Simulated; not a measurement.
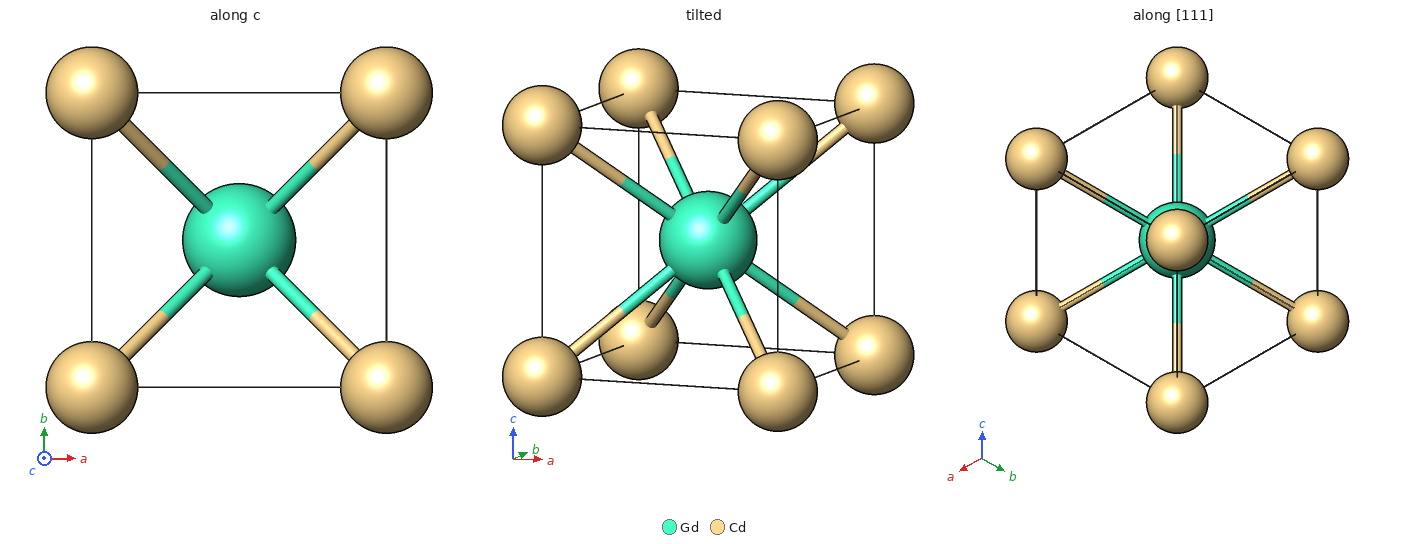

View along the c axis, slightly off an axis and along [111], drawn as a ball-and-stick model. Lines trace the edges of the conventional unit cell.

**Which compound is drawn?**

GdCd. The cell holds 1 Gd, 1 Cd, counting shared atoms by their share.

**Give the crystal system and centring.**

Primitive cubic.

**Identify the space group.**

Pm-3m (No. 221), with Gd on 1b and Cd on 1a.

**What lies around Gd?**

Each Gd has eight Cd in a cubic arrangement.

**Is the bonded network molecular, chain-like, layered or three-dimensional?**

The bonds build a three-dimensional framework.

The structure was taken from a structure listed in the Materials Project. Earlier steps of the study may have refined or changed the cell and positions. The program was used for an electronic-structure calculation on it.

The run behind this (4 atoms in its input) took 17 s on 2 threads of Intel Xeon Platinum 8175M (Skylake/Cascade Lake), with a peak memory of 0.62 GiB. The host was shared, and the program was a development build.
